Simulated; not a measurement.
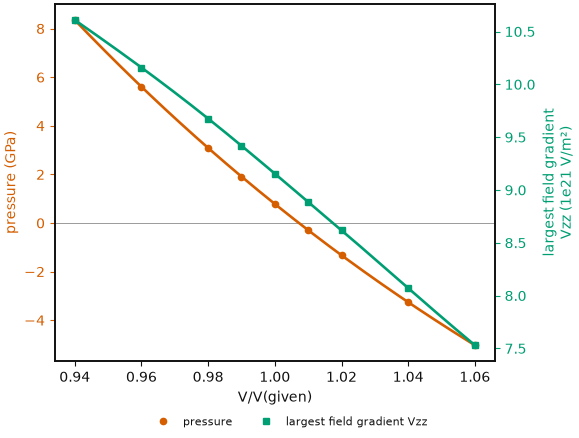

The plot gives the computed pressure and largest field gradient Vzz against V/V(given) for Hf, space group P6_3/mmc (No. 194).

The given structure:
```xyz
2
Lattice="3.1967 0.0000 0.0000 -1.5983 2.7684 0.0000 0.0000 0.0000 5.0578" Properties=species:S:1:pos:R:3 pbc="T T T"
Hf    0.0000    1.8456    1.2645
Hf    1.5983    0.9228    3.7934
```

Method: periodic Kohn-Sham DFT of a crystal at fixed atoms, scaled to the stated factor times the given cell; pressure positive in compression. Level: PBE.

| setting | value |
| --- | --- |
| method | frozen-core PAW |
| relativity | scalar |
| k mesh | 13×13×7 |
| occupations | Fermi–Dirac |
| smearing width | 0.05 eV |
| wave cutoff | 420 eV |
| PAW set | soft_2 |

V(given) is 22.38 Å³/atom.

**What does the pressure do across the range?**

It falls from 8.4 GPa at V/V(given) 0.94 to −5.0 GPa at 1.06, and changes sign near 1.01.

**Read off the course of the largest field gradient Vzz.**

It falls from 10.609 1e21 V/m² at V/V(given) 0.94 to 7.531 1e21 V/m² at 1.06.

**What does the calculation give for the volume at zero pressure from a fit of the pressures?**

22.5 Å³/atom.

Note: field gradient without spin-orbit coupling on heavy atoms; no gap: field gradients move with the k mesh; no spin-orbit coupling on heavy atoms; shape and atomic fractions are frozen while scaling, which makes layered, chain and framework solids too stiff.

Time and hardware: 9 timed runs behind this (inputs of 2 atoms) took 6.7 to 19 s of wall time each (median 7.5 s), on one thread of Arm Neoverse V1. Launch command: `dft run input.yaml --threads 1 --pin off --max-ram 3072MiB --backend cpu --events-out ev --progress --plain --runs-dir out`. The hosts were shared, and the program was a development build.
